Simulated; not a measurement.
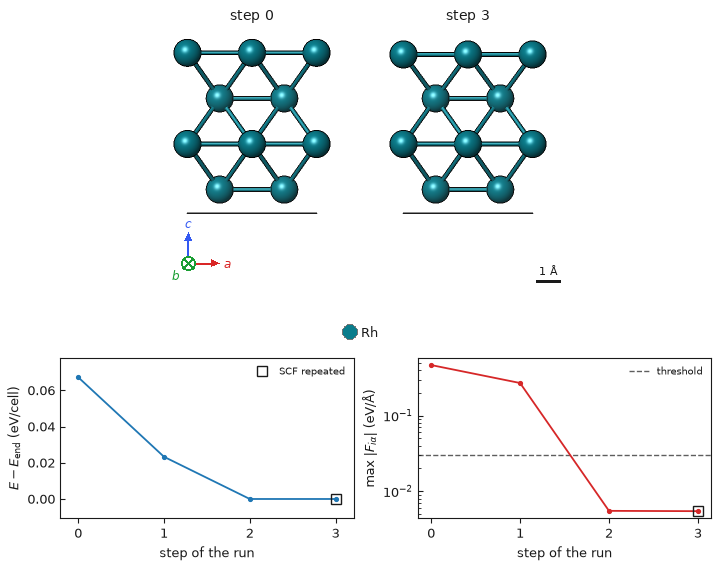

First and last geometry of a constrained relaxation of a slab of composition Rh (cut from the Fm-3m phase), with the history of the run. The picture is a ball-and-stick view of the cell of the calculation, outlined in the plane, without the vacuum, seen along the b axis.

Case: clean slab, lower half held. The slab is the (1 0 0) face of Rh. 8 atoms are held fixed.

Theory: DFT PBE, scalar-relativistic, plane waves, PAW. Settings: plane-wave cutoff 420 eV; k-point mesh 6 × 6 × 1; occupations gaussian; smearing width 0.1 eV; no spin polarisation; dipole correction; atoms relaxed in a fixed cell; force threshold 0.03 eV/Å; at most 70 steps.

Did the run converge, and what did it change?

Answer. It converged. The energy falls by 67.3 meV per cell of the calculation in 2 accepted moves (3 points after the start). The largest force component left free by the constraints goes from 0.47 to 0.0054 eV/Å. 1 step only repeated the SCF at the same geometry. The largest moves, 0.070 Å, are those of Rh atoms. The cell stays as it was. Some distances before and after: Rh–Rh 2.708 → 2.659 Å. Cost: 110 s on 4 threads of Intel(R) Xeon(R) Platinum 8259CL CPU @ 2.50GHz (Skylake/Cascade Lake) (shared host), peak memory 2.6 GiB.
